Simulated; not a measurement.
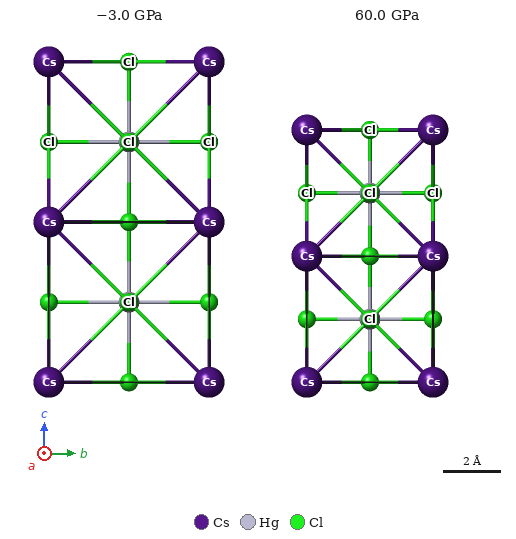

A crystal of CsHgCl3 (set up in Pm-3m), relaxed (cell and atoms) at several target pressures. The picture shows the first and the last member. Style: ball-and-stick. Shown: the cell of the calculation, repeated 1 × 1 × 2 with one cell outlined, along the a axis.

Computed with an electronic-structure code: DFT PBE, scalar-relativistic, plane waves, PAW. Settings: plane-wave cutoff 420 eV; k-point mesh 8 × 8 × 8; occupations gaussian; smearing width 0.1 eV; no spin polarisation; cell and atoms relaxed; force threshold 0.008 eV/Å.

```tsv
pressure (GPa)	volume (Å³/atom)	a (Å)
−3.0	37.201	5.708
0.0	31.422	5.396
3.0	28.817	5.243
8.0	26.234	5.081
15.0	23.981	4.931
30.0	?	?
60.0	18.154	4.494
```

Fill in the missing row.

Answer. Murnaghan's form V = V₀(1 + B′P/B₀)^(−1/B′), with V₀ = 31.422 Å³ from the row at zero pressure, fits the other rows with B₀ = 26.0 GPa and B′ = 4.61 (largest miss 0.297 Å³). At 30.0 GPa it gives 31.422 × (1 + 4.61 × 30.0/26.0)^(−1/4.61) = 21.065 Å³ per atom. The calculation gives 21.140 Å³/atom (a = 4.728 Å). The estimate is 0.075 Å³/atom too low. From the first member to the last: Cl–Cs 4.036 → 3.178 Å, Cl–Hg 2.854 → 2.247 Å.

The whole series:

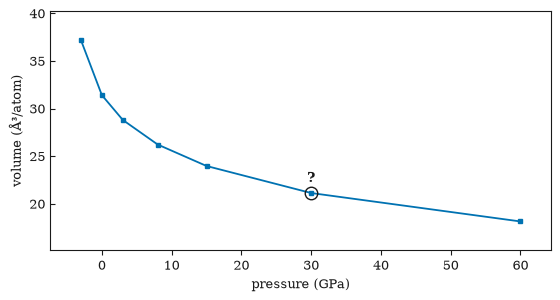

Timing: 7 of the runs behind this (inputs of 5 atoms) took 27 to 45 s of wall time each (median 35 s), on one thread of Intel Xeon Platinum 8375C (Ice Lake). Of these: PBE cell relaxation, 36 s. Launch command: `dft run input.yaml --threads 1 --pin off --max-ram 2560MiB --backend cpu --events-out ev --progress --plain --runs-dir out`. The hosts were shared, so the times are rough. The program was a development build.
